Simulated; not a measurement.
# Calculations on C

### Relaxation

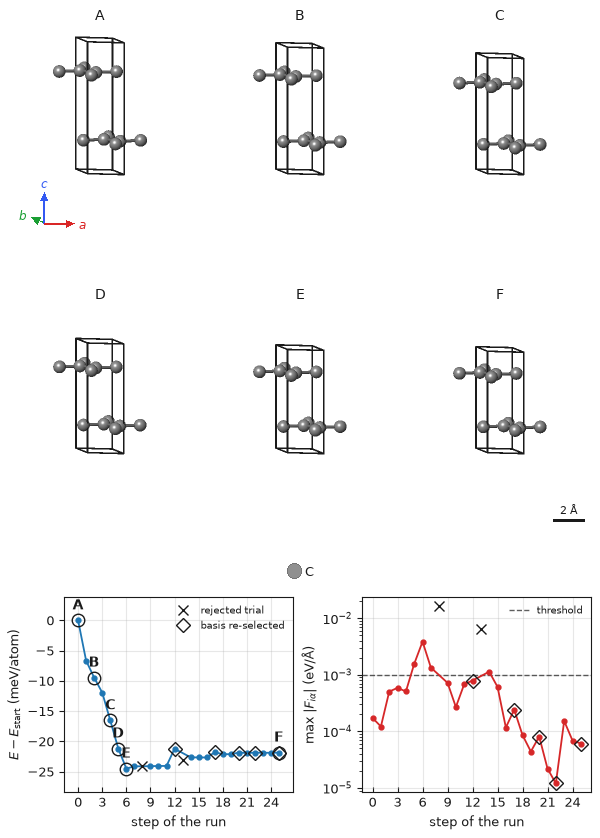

Frames of a relaxation of solid C (set up in Fmmm), marked on the history of the run. The picture is a ball-and-stick view of the cell of the calculation, seen slightly off an axis.

Case: relaxed under LDA.

Computed with DFT LDA, scalar-relativistic, plane waves, PAW. (plane-wave cutoff 420 eV; k-point mesh 18 × 18 × 6; occupations fermi dirac; smearing width 0.15 eV; no spin polarisation; cell and atoms relaxed; force threshold 0.001 eV/Å; at most 60 steps)

> Describe the path.

The energy falls by 21.8 meV per atom in 18 accepted moves (25 points after the start). Largest force component: 0.00017 eV/Å at the start, under 0.0001 eV/Å at the end. The pressure goes from −5.83 to 0.00 GPa. The line search rejected the trial steps at points 8, 13 of the run, counted from 0. The SCF was repeated 5 times at an unchanged geometry on a basis and grid sized afresh for the cell, which shifted the energy by 2.8 meV per atom at most. The atoms keep their places relative to the cell (all moves are under 0.005 Å). The volume changes by −24.4 %, with a = b 2.467 → 2.445 Å (−0.9 %), c 8.746 → 6.725 Å (−23.1 %). Among the contacts that change: C–C 1.424 → 1.412 Å. The space group stays Fmmm (No. 69). Energy changes below include the shifts from bases selected anew. From step 0 to 2: volume −5.8 %, energy −9.5 meV per atom. From step 2 to 4: volume −8.3 %, energy −7.1 meV per atom. From step 4 to 5: volume −5.5 %, energy −4.7 meV per atom. From step 5 to 6: volume −5.7 %, energy −3.3 meV per atom. From step 6 to 25: volume −1.8 %, energy +2.6 meV per atom.

### Relaxation

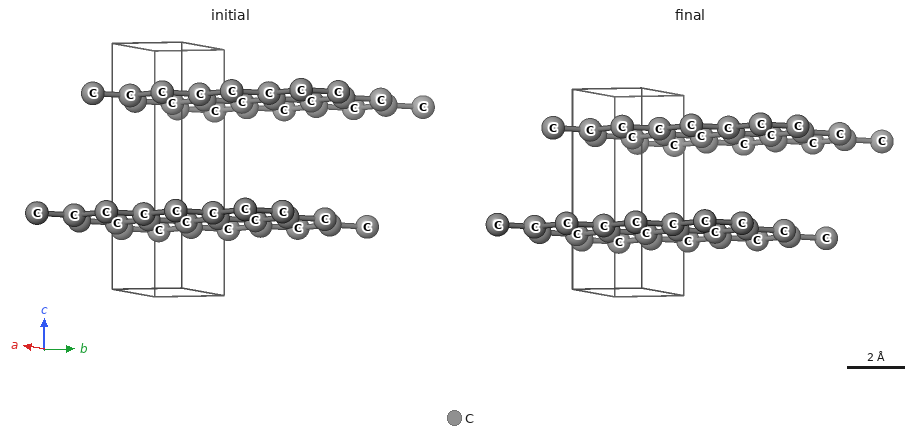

The structure of crystalline C (set up in Fmmm) before (left) and after (right) a relaxation, at one scale.

A ball-and-stick model of the cell of the calculation, repeated 3 × 4 × 1 with one cell outlined, seen from a free direction.

Case: relaxed under r2SCAN.

Computed with an electronic-structure code, DFT r2SCAN, scalar-relativistic, plane waves, PAW. (plane-wave cutoff 500 eV; k-point mesh 18 × 18 × 6; occupations fermi dirac; smearing width 0.15 eV; no spin polarisation; cell and atoms relaxed; force threshold 0.001 eV/Å; at most 60 steps)

Summarise the run.

Answer. After 10 accepted moves (12 points after the start) the energy has fallen by 11.1 meV per atom. Largest force component: 0.00059 eV/Å at the start, under 0.0001 eV/Å at the end. The pressure goes from −2.96 to 0.00 GPa. The SCF was repeated twice at an unchanged geometry on a basis and grid sized afresh for the cell, which shifted the energy by 0.8 meV per atom at most. The atoms keep their places relative to the cell (all moves are under 0.005 Å). The volume changes by −19.3 %, with a = b 2.467 → 2.456 Å (−0.4 %), c 8.746 → 7.117 Å (−18.6 %). Near-neighbour distances that change, for instance: C–C 1.424 → 1.418 Å. The space group stays Fmmm (No. 69). The run took 2.2 min on 1 thread of Intel(R) Xeon(R) 6975P-C (Granite Rapids), with other jobs on the host, peak memory 0.66 GiB.

### Series

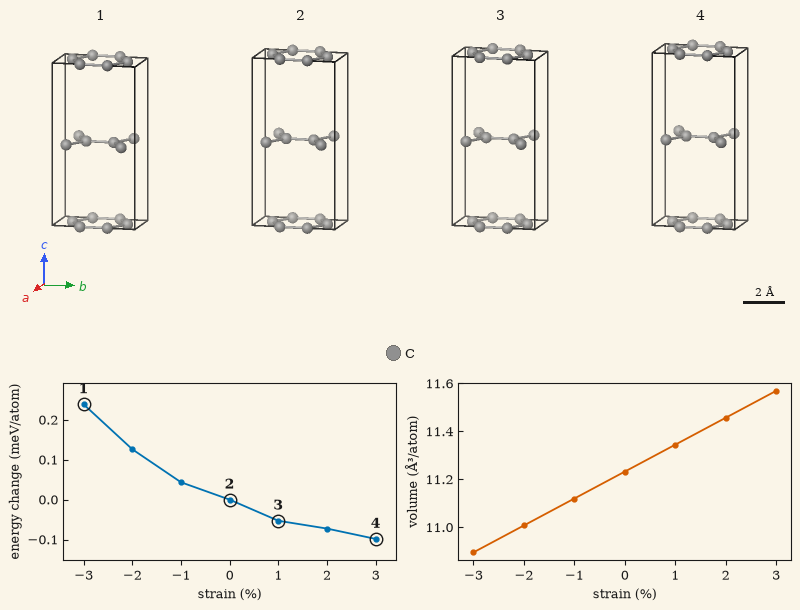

Members of a series of calculations on solid C (set up in Fmmm), marked on the first curve. The picture is a ball-and-stick view of the cell of the calculation, seen slightly off an axis.

These are results of DFT PBE, scalar-relativistic, plane waves, PAW, not measurements. Set-up: plane-wave cutoff 420 eV; k-point mesh 14 × 8 × 4; occupations gaussian; smearing width 0.1 eV; no spin polarisation.

> Describe the series.

Strain along c alone, the other axes held, atoms relaxed. 1 (strain −3.0 %): energy change 0.2 meV/atom, volume 10.90 Å³ per atom. 2 (strain 0.0 %): energy change 0.0 meV/atom, volume 11.23 Å³ per atom. 3 (strain 1.0 %): energy change −0.1 meV/atom, volume 11.34 Å³ per atom. 4 (strain 3.0 %): energy change −0.1 meV/atom, volume 11.57 Å³ per atom. The rest compares 1 with 4. Cell: a unchanged at 2.467 Å, b unchanged at 4.272 Å, c 8.272 → 8.783 Å (+6.2 %). Volume +6.2 %. 
